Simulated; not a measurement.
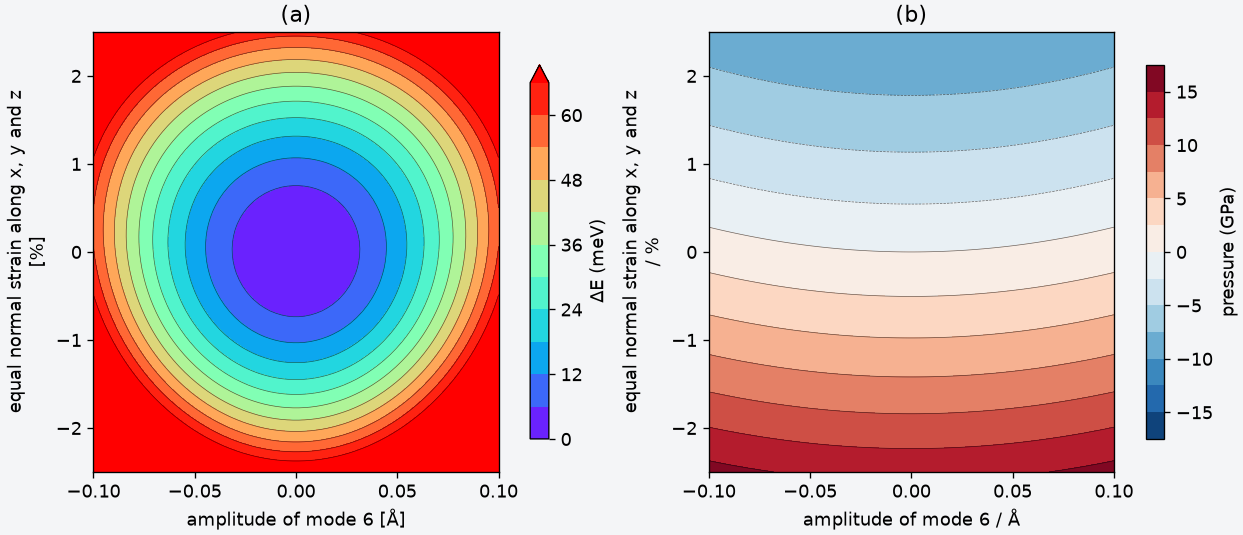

AlNi (Pm-3m, No. 221; 2 atoms in the cell). 
- The energy is mapped over a normal mode and a strain (zone-centre modes of the 2-atom cell of this scan) (x, y and z along the cube axes).
- First axis: amplitude of mode 6 (289 cm⁻¹), largest displacement in the unstrained cell. Second axis: equal normal strain along x, y and z.
- Nothing is relaxed (the pattern is fixed in fractional coordinates).
- The grid has 11 × 7 points; 42 points were computed and 35 follow by symmetry.
- Points are written as (first, second).
- All energies are given in meV per cell relative to the lowest grid point.
- The runs have no spin polarisation; a magnetic state may lie lower.
- The calculation used DFT PBE, scalar-relativistic, plane waves, PAW. Settings: cutoff 520 eV, k-mesh 16×16×16, gaussian smearing 0.15 eV, no spin polarisation.

Panel (a) is the energy; panel (b) is the computed pressure, in GPa.

Drawn: filled contours, one colour for all values above the top of the scale. Between grid points the surface is interpolated.

Question: How does the pressure vary over the map, and what is it at the lowest grid point?

Answer: It runs from −10.0 GPa at (0.00 Å, 2.50 %) to 15.9 GPa at (−0.10 Å, −2.50 %). At the lowest grid point, (0.00 Å, 0.00 %), it is 0.0 GPa.

PAW datasets: the set soft_1.

Time and hardware: the run behind this (2 atoms in its input) took 11 min (wall time) on 2 threads of Arm Neoverse N1. Launch command: `dft run input.yaml --threads 2 --pin off --max-ram 4096MiB --backend cpu --events-out ev --progress --plain --runs-dir out`. The host was shared with other jobs. The program was a development build.
